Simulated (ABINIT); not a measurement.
Run report: W, optical-spectrum calculation (part 2 of 2)

W (4 atoms in the cell); Kohn-Sham DFT of a periodic cell, PBEsol, PseudoDojo NC SR PBEsol v0.4.1 standard, no spin polarisation (ABINIT 10.8.3); cutoff 843.55 eV, 12×8×8 k-mesh, fermi-dirac of 0.2 eV. The structure derives from a Materials Project entry.

Geometry of the input (Å; fractional positions):
```
2.8097  0.0000  0.0000
0.0000  4.8639  0.0000
0.0000  0.0000  4.9237
W  0.7932  0.9368  0.7500
W  0.2068  0.4368  0.7500
W  0.2068  0.0632  0.2500
W  0.7932  0.5632  0.2500
```

Output, continued
```
 ------------------------------------------------
 Atom  Sphere_radius  Integrated_density
    1        2.00000         10.15944954
    2        2.00000         10.15944954
    3        2.00000         10.15944954
    4        2.00000         10.15944954
================================================================================

 ----iterations are completed or convergence reached----

 Mean square residual over all n,k,spin=   42.925E-07; max=  15.054E-04
 reduced coordinates (array xred) for    4 atoms
       0.793172000000      0.936843000000      0.750000000000
       0.206828000000      0.436843000000      0.750000000000
       0.206828000000      0.063157000000      0.250000000000
       0.793172000000      0.563157000000      0.250000000000
 rms dE/dt=  1.1004E-02; max dE/dt=  1.8835E-02; dE/dt below (all hartree)
    1       0.018835409447     -0.002917884165     -0.000000000000
    2      -0.018835409447     -0.002917884165      0.000000000000
    3      -0.018835409447      0.002917884165      0.000000000000
    4       0.018835409447      0.002917884165      0.000000000000

 cartesian coordinates (angstrom) at end:
    1      2.22854522636544     4.55668255932685     3.69277124749904
    2      0.58111677174523     2.12474756097235     3.69277124749904
    3      0.58111677174523     0.30718743738215     1.23092374916635
    4      2.22854522636544     2.73912243573665     1.23092374916635

 cartesian forces (hartree/bohr) at end:
    1     -0.00354749768377     0.00031745869120     0.00000000000000
    2      0.00354749768377     0.00031745869120    -0.00000000000000
    3      0.00354749768377    -0.00031745869120    -0.00000000000000
    4     -0.00354749768377    -0.00031745869120    -0.00000000000000
 frms,max,avg= 2.0563333E-03 3.5474977E-03   0.000E+00  0.000E+00  0.000E+00 h/b

 cartesian forces (eV/Angstrom) at end:
    1     -0.18241966539089     0.01632438225109     0.00000000000000
    2      0.18241966539089     0.01632438225109    -0.00000000000000
    3      0.18241966539089    -0.01632438225109    -0.00000000000000
    4     -0.18241966539089    -0.01632438225109    -0.00000000000000
 frms,max,avg= 1.0574091E-01 1.8241967E-01   0.000E+00  0.000E+00  0.000E+00 e/A
 length scales=  5.309491682800  9.191382205800  9.304435071200 bohr
              =  2.809661998111  4.863869996709  4.923694996665 angstroms
 Fermi (or HOMO) energy (hartree) =   0.65535   Average Vxc (hartree)=  -0.50809
 Eigenvalues (hartree) for nkpt=  96  k points:
 kpt#   1, nband= 34, wtk=  0.01042, kpt=  0.0417  0.0625  0.0625 (reduced coord)
  -2.05709   -2.05434   -2.05316   -2.05141   -0.76190   -0.76000   -0.75631   -0.74740
  -0.73147   -0.72692   -0.72557   -0.72544   -0.72286   -0.72035   -0.71912   -0.71837
   0.32941    0.44795    0.46433    0.48507    0.48698    0.58934    0.61182    0.63228
   0.63599    0.63941    0.64204    0.64488    0.64810    0.65843    0.67471    0.70993
   0.74078    0.78450
      occupation numbers for kpt#   1
   2.00000    2.00000    2.00000    2.00000    2.00000    2.00000    2.00000    2.00000
   2.00000    2.00000    2.00000    2.00000    2.00000    2.00000    2.00000    2.00000
   2.00000    2.00000    2.00000    2.00000    2.00000    1.99975    1.99466    1.91694
   1.86609    1.79483    1.71909    1.61210    1.45682    0.79346    0.13405    0.00119
   0.00002    0.00000
 prteigrs : prtvol=0 or 1, do not print more k-points.

--- !EnergyTerms
iteration_state     : {dtset: 1, }
comment             : Components of total free energy in Hartree
kinetic             :  8.10430239695913E+01
hartree             :  3.44207526860999E+01
xc                  : -6.57644607583767E+01
Ewald energy        : -2.33271021784224E+02
psp_core            :  5.67986510828371E+00
local_psp           : -1.75887820116837E+02
non_local_psp       :  5.05430234868518E+01
internal            : -3.03236637408611E+02
'-kT*entropy'       : -1.85792790603780E-02
total_energy        : -3.03255216687672E+02
total_energy_eV     : -8.25199483239690E+03
band_energy         : -2.09310058893129E+01
...

 Cartesian components of stress tensor (hartree/bohr^3)
  sigma(1 1)=  3.16753356E-04  sigma(3 2)=  0.00000000E+00
  sigma(2 2)=  3.42452304E-04  sigma(3 1)=  0.00000000E+00
  sigma(3 3)=  3.83378652E-04  sigma(2 1)=  0.00000000E+00

-Cartesian components of stress tensor (GPa)         [Pressure= -1.0225E+01 GPa]
- sigma(1 1)=  9.31920549E+00  sigma(3 2)=  0.00000000E+00
- sigma(2 2)=  1.00752946E+01  sigma(3 1)=  0.00000000E+00
- sigma(3 3)=  1.12793894E+01  sigma(2 1)=  0.00000000E+00

================================================================================
== DATASET  2 ==================================================================

--- !DatasetInfo
iteration_state: {dtset: 2, }
dimensions: {natom: 4, nkpt: 96, mband: 44, nsppol: 1, nspinor: 1, nspden: 1, mpw: 3764, }
cutoff_energies: {ecut:  31.0, pawecutdg:  -1.0, }
electrons: {nelect:   5.60000000E+01, charge:   0.00000000E+00, occopt:   3.00000000E+00, tsmear:   7.34986444E-03, }
meta: {optdriver: 0, ionmov: 0, optcell: 0, iscf: -3, paral_kgb: 0, }
...

 mkfilename : getden/=0, take file _DEN from output of DATASET   1.

 Real(R)+Recip(G) space primitive vectors, cartesian coordinates (Bohr,Bohr^-1):
 R(1)=  5.3094917  0.0000000  0.0000000  G(1)=  0.1883419  0.0000000  0.0000000
 R(2)=  0.0000000  9.1913822  0.0000000  G(2)=  0.0000000  0.1087976  0.0000000
 R(3)=  0.0000000  0.0000000  9.3044351  G(3)=  0.0000000  0.0000000  0.1074756
 Unit cell volume ucvol=  4.5407102E+02 bohr^3
 Angles (23,13,12)=  9.00000000E+01  9.00000000E+01  9.00000000E+01 degrees

 getcut: wavevector=  0.0000  0.0000  0.0000  ngfft=  30  48  48
         ecut(hartree)=     31.000   => boxcut(ratio)=   2.05828
--------------------------------------------------------------------------------

================================================================================

--- !BeginCycle
iteration_state: {dtset: 2, }
solver: {iscf: -3, nstep: 120, nline: 4, wfoptalg: 0, }
tolerances: {tolwfr: 1.00E-12, }
...

     iter   Etot(hartree)      deltaE(h)  residm     vres2
 Non-SCF case, kpt    1 (  0.04167  0.06250  0.06250), residuals and eigenvalues=
  3.48E-13  3.62E-13  9.53E-13  5.15E-13  9.71E-13  4.06E-13  4.23E-13  7.39E-13
  4.06E-13  3.39E-13  5.37E-13  5.86E-13  4.81E-13  2.26E-13  8.46E-13  4.40E-13
  9.05E-13  1.18E-13  1.57E-13  6.43E-13  6.66E-14  3.16E-13  8.32E-13  7.80E-13
  2.43E-13  4.62E-13  3.67E-13  2.87E-13  2.63E-13  2.02E-13  8.88E-13  2.18E-13
  3.67E-13  4.40E-13  1.37E-13  4.92E-13  4.05E-13  3.01E-13  2.11E-13  8.79E-13
  6.21E-11  5.03E-11  1.16E-09  4.19E-06
 -2.0571E+00 -2.0543E+00 -2.0532E+00 -2.0514E+00 -7.6190E-01 -7.6000E-01
 -7.5631E-01 -7.4740E-01 -7.3147E-01 -7.2692E-01 -7.2557E-01 -7.2544E-01
 -7.2286E-01 -7.2035E-01 -7.1912E-01 -7.1837E-01  3.2941E-01  4.4795E-01
  4.6433E-01  4.8507E-01  4.8698E-01  5.8934E-01  6.1182E-01  6.3228E-01
  6.3599E-01  6.3941E-01  6.4204E-01  6.4488E-01  6.4810E-01  6.5843E-01
  6.7471E-01  7.0993E-01  7.4078E-01  7.8443E-01  8.1203E-01  8.1682E-01
  8.2107E-01  8.2975E-01  8.6930E-01  9.2455E-01  9.8503E-01  1.0016E+00
  1.0165E+00  1.1059E+00
 prteigrs : prtvol=0 or 1, do not print more k-points.

--- !ResultsGS
iteration_state: {dtset: 2, }
comment   : Summary of ground state results
lattice_vectors:
- [  5.3094917,   0.0000000,   0.0000000, ]
- [  0.0000000,   9.1913822,   0.0000000, ]
- [  0.0000000,   0.0000000,   9.3044351, ]
lattice_lengths: [   5.30949,    9.19138,    9.30444, ]
lattice_angles: [ 90.000,  90.000,  90.000, ] # degrees, (23, 13, 12)
lattice_volume:   4.5407102E+02
convergence: {deltae:  0.000E+00, res2:  0.000E+00, residm:  9.990E-13, diffor:  0.000E+00, }
etotal    :  -3.03255217E+02
entropy   :   0.00000000E+00
fermie    :   6.55354224E-01
cartesian_stress_tensor: null
pressure_GPa: null
xred      :
- [  7.9317E-01,   9.3684E-01,   7.5000E-01,  W]
- [  2.0683E-01,   4.3684E-01,   7.5000E-01,  W]
- [  2.0683E-01,   6.3157E-02,   2.5000E-01,  W]
- [  7.9317E-01,   5.6316E-01,   2.5000E-01,  W]
cartesian_forces: null
force_length_stats: {min: null, max: null, mean: null, }
...

 Integrated electronic density in atomic spheres:
 ------------------------------------------------
 Atom  Sphere_radius  Integrated_density
    1        2.00000         10.15944956
    2        2.00000         10.15944956
    3        2.00000         10.15944956
    4        2.00000         10.15944956
================================================================================

 ----iterations are completed or convergence reached----

 Mean square residual over all n,k,spin=   46.565E-14; max=  99.902E-14
 reduced coordinates (array xred) for    4 atoms
       0.793172000000      0.936843000000      0.750000000000
       0.206828000000      0.436843000000      0.750000000000
       0.206828000000      0.063157000000      0.250000000000
       0.793172000000      0.563157000000      0.250000000000

 cartesian coordinates (angstrom) at end:
    1      2.22854522636544     4.55668255932685     3.69277124749904
    2      0.58111677174523     2.12474756097235     3.69277124749904
    3      0.58111677174523     0.30718743738215     1.23092374916635
    4      2.22854522636544     2.73912243573665     1.23092374916635
 length scales=  5.309491682800  9.191382205800  9.304435071200 bohr
              =  2.809661998111  4.863869996709  4.923694996665 angstroms
 Eigenvalues (hartree) for nkpt=  96  k points:
 kpt#   1, nband= 44, wtk=  0.01042, kpt=  0.0417  0.0625  0.0625 (reduced coord)
  -2.05709   -2.05434   -2.05316   -2.05141   -0.76190   -0.76000   -0.75631   -0.74740
  -0.73147   -0.72692   -0.72557   -0.72544   -0.72286   -0.72035   -0.71912   -0.71837
   0.32941    0.44795    0.46433    0.48507    0.48698    0.58934    0.61182    0.63228
   0.63599    0.63941    0.64204    0.64488    0.64810    0.65843    0.67471    0.70993
   0.74078    0.78443    0.81203    0.81682    0.82107    0.82975    0.86930    0.92455
   0.98503    1.00160    1.01653    1.10594
      occupation numbers for kpt#   1
   2.00000    2.00000    2.00000    2.00000    2.00000    2.00000    2.00000    2.00000
   2.00000    2.00000    2.00000    2.00000    2.00000    2.00000    2.00000    2.00000
   2.00000    2.00000    2.00000    2.00000    2.00000    1.99975    1.99466    1.91694
   1.86609    1.79483    1.71909    1.61210    1.45682    0.79346    0.13405    0.00119
   0.00002    0.00000    0.00000    0.00000    0.00000    0.00000    0.00000    0.00000
   0.00000    0.00000    0.00000    0.00000
 prteigrs : prtvol=0 or 1, do not print more k-points.

--- !EnergyTerms
iteration_state     : {dtset: 2, }
comment             : Components of total free energy in Hartree
kinetic             :  8.10430234906455E+01
hartree             :  3.44207526860999E+01
xc                  : -6.57644607583767E+01
Ewald energy        : -2.33271021784224E+02
psp_core            :  5.67986510828371E+00
local_psp           : -1.75887820116837E+02
non_local_psp       :  5.05430238677015E+01
internal            : -3.03236637506707E+02
'-kT*entropy'       : -1.85793811607903E-02
total_energy        : -3.03255216887868E+02
...

--- !EnergyTermsDC
iteration_state     : {dtset: 2, }
comment             : '"Double-counting" decomposition of free energy'
band_energy         : -2.09310057259565E+01
Ewald energy        : -2.33271021784224E+02
psp_core            :  5.67986510828371E+00
xc_dc               : -5.47144749153760E+01
internal            : -3.03236637317273E+02
'-kT*entropy'       : -1.85793811607903E-02
total_energy_dc     : -3.03255216698434E+02
...

================================================================================
== DATASET  3 ==================================================================

--- !DatasetInfo
iteration_state: {dtset: 3, }
dimensions: {natom: 4, nkpt: 96, mband: 40, nsppol: 1, nspinor: 1, nspden: 1, mpw: 3764, }
cutoff_energies: {ecut:  31.0, pawecutdg:  -1.0, }
electrons: {nelect:   5.60000000E+01, charge:   0.00000000E+00, occopt:   3.00000000E+00, tsmear:   7.34986444E-03, }
meta: {optdriver: 8, wfk_task: 7, }
...

 mkfilename : getwfk/=0, take file _WFK from output of DATASET   2.

--------------------------------------------------------------------------------

 Computation of velocity matrix elements (DDK)

 Parameters extracted from the Abinit header:
    ecut:     31.0
    nkpt:    768
    mband:   44
    nsppol:  1
    nspinor: 1
    useylm:  0
    inclvkb: 2
    bmin: 1, bmax: 44
    Computing diagonal and off-diagonal matrix elements
    Between band index bmin: 1, bmax: 44

== END DATASET(S) ==============================================================
================================================================================

 -outvars: echo values of variables after computation  --------
            acell      5.3094916828E+00  9.1913822058E+00  9.3044350712E+00 Bohr
           etotal1    -3.0325521669E+02
           etotal2    -3.0325521669E+02
           etotal3     0.0000000000E+00
            fcart1    -3.5474976838E-03  3.1745869120E-04  2.5434996295E-31
                       3.5474976838E-03  3.1745869120E-04 -8.4783320985E-32
                       3.5474976838E-03 -3.1745869120E-04 -8.4783320985E-32
                      -3.5474976838E-03 -3.1745869120E-04 -8.4783320985E-32
            fcart3     0.0000000000E+00  0.0000000000E+00  0.0000000000E+00
                       0.0000000000E+00  0.0000000000E+00  0.0000000000E+00
                       0.0000000000E+00  0.0000000000E+00  0.0000000000E+00
                       0.0000000000E+00  0.0000000000E+00  0.0000000000E+00
           strten1     3.1675335643E-04  3.4245230410E-04  3.8337865169E-04
                       0.0000000000E+00  0.0000000000E+00  0.0000000000E+00
           strten3     0.0000000000E+00  0.0000000000E+00  0.0000000000E+00
                       0.0000000000E+00  0.0000000000E+00  0.0000000000E+00
           xangst      2.2285452264E+00  4.5566825593E+00  3.6927712475E+00
                       5.8111677175E-01  2.1247475610E+00  3.6927712475E+00
                       5.8111677175E-01  3.0718743738E-01  1.2309237492E+00
                       2.2285452264E+00  2.7391224357E+00  1.2309237492E+00
             xred      7.9317200000E-01  9.3684300000E-01  7.5000000000E-01
                       2.0682800000E-01  4.3684300000E-01  7.5000000000E-01
                       2.0682800000E-01  6.3157000000E-02  2.5000000000E-01
                       7.9317200000E-01  5.6315700000E-01  2.5000000000E-01
 Calculation completed.
```

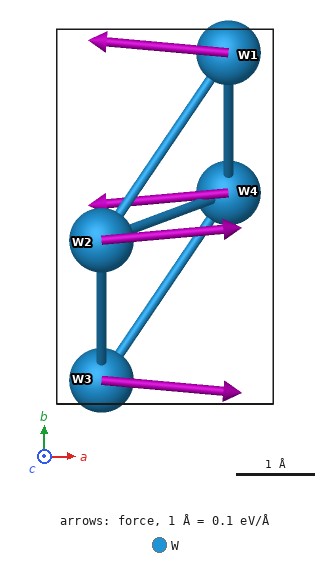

**Figure 1.** Forces on the atoms as pink arrows (ball-and-stick view of the cell of the calculation, along the c axis; atoms are numbered from 1 in the order of the input). The largest act on all 4 W atoms (0.18 eV/Å). The geometry is not a stationary point of this energy.

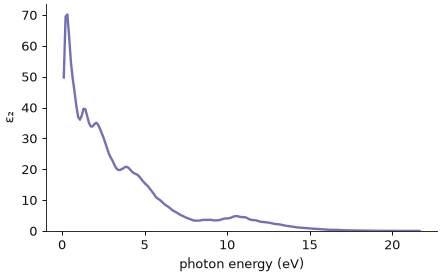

**Figure 2.** Imaginary part of the dielectric function (first component that the program prints). The highest peak, 70.2, lies at 0.33 eV.

Run time: the ABINIT run behind this (4 atoms in its input) took 4.7 min of wall time on 4 MPI ranks of Arm Neoverse V2. The host was shared, so the time is rough.
